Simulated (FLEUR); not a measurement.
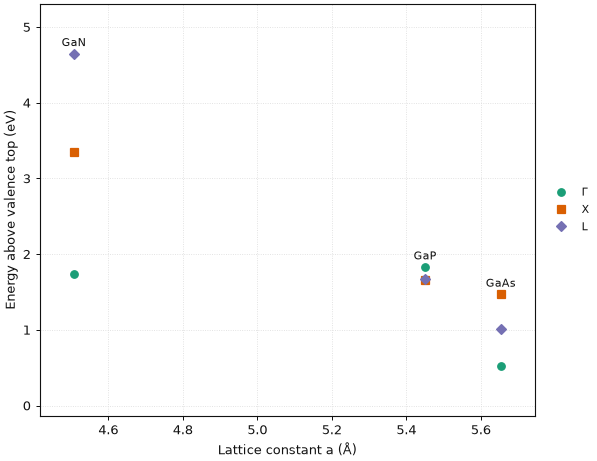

Lowest conduction level at each named k point, counted from the valence-band top at Γ, for three zincblende crystals against the lattice constant, each in its database cell. All by FLEUR with PBE, without spin-orbit coupling, no moments; potentials: all-electron.

How does the value at Γ change from N to As?

Answer. GaN 1.73, GaP 1.83 and GaAs 0.52 eV: it doesn't move in one direction down the group.

With the valence top at Γ, which of these have their lowest conduction level there too?

Answer. GaN and GaAs (direct among these points); GaP has it at X or L.

| compound | a (Å) | k mesh | Γ (eV) | X (eV) | L (eV) |
| --- | --- | --- | --- | --- | --- |
| GaN | 4.507 | 10×10×10 | 1.73 | 3.35 | 4.65 |
| GaP | 5.451 | 8×8×8 | 1.83 | 1.66 | 1.68 |
| GaAs | 5.654 | 8×8×8 | 0.52 | 1.47 | 1.01 |

LDA, GGA and most meta-GGA functionals understate gaps. The usual form of GaN is wurtzite. GaP: measured GaP has its conduction bottom near X; the order of its valleys hangs on the functional and the volume. GaAs: spin-orbit coupling is left out, which matters for As. The cells aren't all at rest for this functional, so they lie at different pressures.

Cost: 3 timed runs behind this (PBE single point; inputs of 2 atoms) took 71 s to 3.3 min of wall time each, on one thread of Arm Neoverse V1 or Arm Neoverse V2. Launch command: `inpgen -f crystal.txt -profile fastHighL; fleur_MPI`. The hosts were shared with other jobs.
